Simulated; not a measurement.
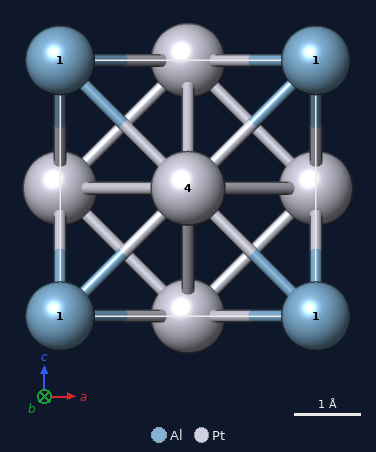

A crystal of AlPt3 (a generated structure, set up in Pm-3m), before the relaxation. The picture is a ball-and-stick view of the cell of the calculation, seen along the b axis.

Case: In → Al on all its sites, cell and atoms relaxed.

Theory: DFT r2SCAN, scalar-relativistic, plane waves, PAW.

The input:
```yaml
crystal:
  lattice:
    - [3.9101496635, 0.0, 0.0]
    - [0.0, 3.9101496635, 0.0]
    - [0.0, 0.0, 3.9101496635]
  atoms:
    - { symbol: Al, position: [0.0, 0.0, 0.0] }
    - { symbol: Pt, position: [0.5, 0.5, 0.0] }
    - { symbol: Pt, position: [0.0, 0.5, 0.5] }
    - { symbol: Pt, position: [0.5, 0.0, 0.5] }
basis:
  ecutwfc: 500
kpoints:
  mp_grid: { grid: [12, 12, 12] }
hamiltonian:
  xc: r2scan
scf:
  occupations: { method: gaussian, width: 0.1 }
output:
  forces: true
  stress: true
  eigenvalues: true
relax:
  adjacent_minimum: "off"
  f_tol: 0.01
  max_steps: 60
  cell: { stress_tol: 0.1 }
```

Launched with:
```bash
dft run input.yaml --threads 1 --pin off --max-ram 2560MiB --backend cpu --events-out ev --progress --plain --runs-dir out
```

Predict the outcome.

Answer. The atoms keep their places relative to the cell (all moves are under 0.005 Å). The volume changes by −1.6 %, with a = b = c 3.910 → 3.890 Å (−0.5 %). Near-neighbour distances that change, for instance: Al1–Pt2 2.765 → 2.750 Å, Pt2–Pt3 2.765 → 2.750 Å. The space group stays Pm-3m (No. 221). After 2 accepted moves (4 points after the start) the energy has fallen by 11.3 meV per cell of the calculation. All forces vanish by symmetry, so only the cell relaxes. Pressure: −3.77 GPa at the start and −0.01 GPa at the end. The line search rejected the trial step at point 1 of the run. The SCF was repeated once at an unchanged geometry on a basis and grid sized afresh for the cell, which shifted the energy by 0.3 meV per cell of the calculation at most.

Time and hardware: the r2SCAN cell relaxation behind this (4 atoms in its input) took 1.8 min on one thread of Arm Neoverse V1, with a peak memory of 0.56 GiB. The host was shared, so the time is rough. The program was a development build.
